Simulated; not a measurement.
## Single-point calculation of Cu2O

Cu2O (Pn-3m, 6 atoms in the cell), computed with DFT, PBE, plane waves, PAW, spin-orbit coupling.

The structure derives from an entry of the Crystallography Open Database. The run did not end well. Figures and captions count atoms from 1; the log counts them from 0 in places.

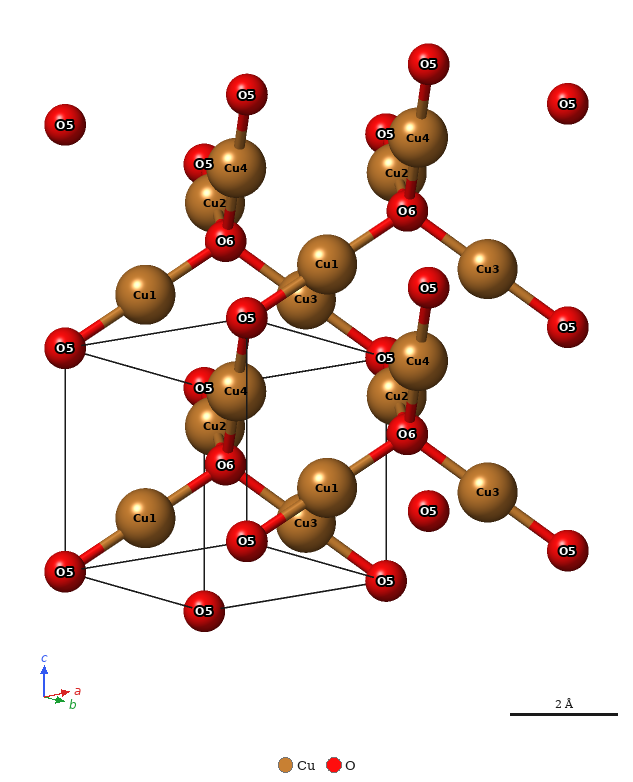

The structure (ball-and-stick view of the cell of the calculation, repeated 2 × 1 × 2, seen at an oblique angle; atoms are numbered from 1 in the order of the input). An atom can appear more than once, as a periodic image. Near neighbours in the periodic cell (some may lie outside the picture): Cu has 2 O at 1.86 Å; O has 4 Cu at 1.86 Å.

Input file
```yaml
crystal:
  lattice:
    - [4.298620355, 0.0, 0.0]
    - [0.0, 4.298620355, 0.0]
    - [0.0, 0.0, 4.298620355]
  atoms:
    - { symbol: Cu, position: [0.25, 0.25, 0.25] }
    - { symbol: Cu, position: [0.25, 0.75, 0.75] }
    - { symbol: Cu, position: [0.75, 0.75, 0.25] }
    - { symbol: Cu, position: [0.75, 0.25, 0.75] }
    - { symbol: O, position: [0.0, 0.0, 0.0] }
    - { symbol: O, position: [0.5, 0.5, 0.5] }
  symmetry: { detect: false }
basis:
  ecutwfc: 420
  ecutrho_ratio: 4
kpoints:
  mp_grid: { grid: [8, 8, 8] }
hamiltonian:
  xc: pbe
scf:
  occupations: { method: gaussian, width: 0.05 }
  lower_state_search: "off"
output:
  forces: true
  stress: true
  write_density: true
  write_potential: true
  elf: true
  volumetric_format: npy
magnetization:
  noncollinear: true
  spin_orbit: true
```

Run on 4 threads of Intel Xeon (Sapphire Rapids), 32 GiB of memory available, shared host.

Launch command:
```bash
dft run input.yaml --threads 4 --pin off --max-ram 7168MiB --backend cpu --events-out ev --progress --plain --runs-dir out
```

The program's output
```
Engine: dft, x86_64-unknown-linux-gnu
Pseudopotentials: kind: paw_fr
Pseudopotential: Cu, paw_fr, valence charge 19, recommended cutoff 420 eV (normal), Cu.paw#standard-fr
Pseudopotential: O, paw_fr, valence charge 6, recommended cutoff 420 eV (normal), O.paw#standard-fr
Functional definition: PBE
  parameter kappa = 0.804
  parameter beta = 0.06672455060314922
  exchange = pbe_x(kappa = kappa, mu = beta*pi^2/3)
  correlation = pbe_c(beta = beta)
non-collinear run that drives no moment, with spin-orbit: no starting moment large enough to seed its density (crystal.atoms[].spin), no starting occupations that ask for one, no magnetisation constraint and no magnetic field, so the semilocal B_xc is pinned to zero
Crystal: 6 atoms, lattice volume = 79.430 Å³
Basis set: ecut = 420 eV, 1551 PW (Γ), exchange–correlation on 60×60×60 points (8 copies of the dense FFT grid, shifted against one another)
Bands: 106, of which v1, the nominal top of the filled ones, is band 88 counted from 1 (87 counted from 0)
Symmetry: 1 space group operations
k-points: 512
Projection manifold: j_resolved (fully-relativistic pseudo-atomic orbitals)
Non-local potential: Cu, projectors of the file, l = 0: 3, l = 1: 4, l = 2: 6, l = 3: 2
Non-local potential: O, projectors of the file, l = 0: 2, l = 1: 4, l = 2: 2
PAW form: soft (Blöchl's): semilocal exchange-correlation on the pseudo side does not see the compensation charge
PAW one-centre angular grid: Cu, 590 points (default); XC on 64 Gauss nodes
PAW one-centre angular grid: O, 110 points (default); XC on 64 Gauss nodes
Initial density: superposition of atomic densities (chi_scale 0.1, normalization cell, long waves kept (reshape's long-wave potential 0.00 eV rms))
Initial wavefunctions: pseudopotential atomic-orbital guess
Functional: x = pbe(κ = 0.804, μ = 0.2195149727645171), c = pbe(β = 0.06672455060314922)
SCF iter   1: F=—  HF=-27634.565037 eV  |F-HF|=—  |Δ(HF+E_count)|=         —  Δρ=6.91e-2  dr2=1.98e0  dr2_m=3.30e-10 (ungated)  ethr=3.10e-3  |M|=6.00e-7 ∫|m|=6.39e-5 μB  |m|>n=0.0e0 m-floor=0.0e0 τ_xc=0.0e0  β_m=0.30  ⟨swp⟩=6.9  Hψ=252425  notcnv=0  defer=1462
preconditioner: auto → Resta (q_TF=auto, 2.775 Å⁻¹)  ε∞=11.4  [insulator: Δε(μ)=0.421 eV  Ē_g=9.686 eV  σ=0.050 eV  W_gap=1.00  n_scr=26 (ndim 8)  ℏωp=31.2 eV  f_vac=0.007  D(μ)=0.00/eV (n_scr^D=0)  ε∞_Penn≈11.4]
spin=Noncollinear: Resta preconditioning applied to the charge; magnetization (m_x, m_y, m_z) channels mix plain (no charge-response kernel on spin).
SCF iter   2: F=—  HF=-27634.410063 eV  |F-HF|=—  |Δ(HF+E_count)|=   1.55e-1  Δρ=3.91e-2  dr2=5.61e-1  dr2_m=3.10e-11 (ungated)  ethr=2.25e-3  |M|=2.26e-8 ∫|m|=6.40e-6 μB  |m|>n=0.0e0 m-floor=0.0e0 τ_xc=0.0e0  β_m=0.50  ⟨swp⟩=2.0  Hψ=66569  notcnv=0  defer=5684
SCF iter   3: F=—  HF=-27634.489789 eV  |F-HF|=—  |Δ(HF+E_count)|=   7.97e-2  Δρ=2.27e-2  dr2=2.32e-1  dr2_m=2.41e-11 (ungated)  ethr=6.38e-4  |M|=1.78e-8 ∫|m|=1.04e-6 μB  |m|>n=0.0e0 m-floor=0.0e0 τ_xc=0.0e0  β_m=0.58  ⟨swp⟩=2.0  Hψ=78654  notcnv=0  defer=5700
```

What the run reported

| quantity | value |
| --- | --- |
| outcome | stopped at the time limit |
| space group (tolerance 0.01 Å) | Pn-3m (224) |
| wall time | 88 s (CPU time 5.8 min) |
| peak memory | 5.6 GiB |

Settings chosen away from the usual ones: scf.lower_state_search = "off", crystal.symmetry = {"detect": false}. The run was cut off by its time limit, so the output is incomplete. Warnings of the run: Warning: RAYON_NUM_THREADS=4 ignored (pool sized by the plan → 4); use --threads N
Engine: dft, x86_64-unknown-linux-gnu.
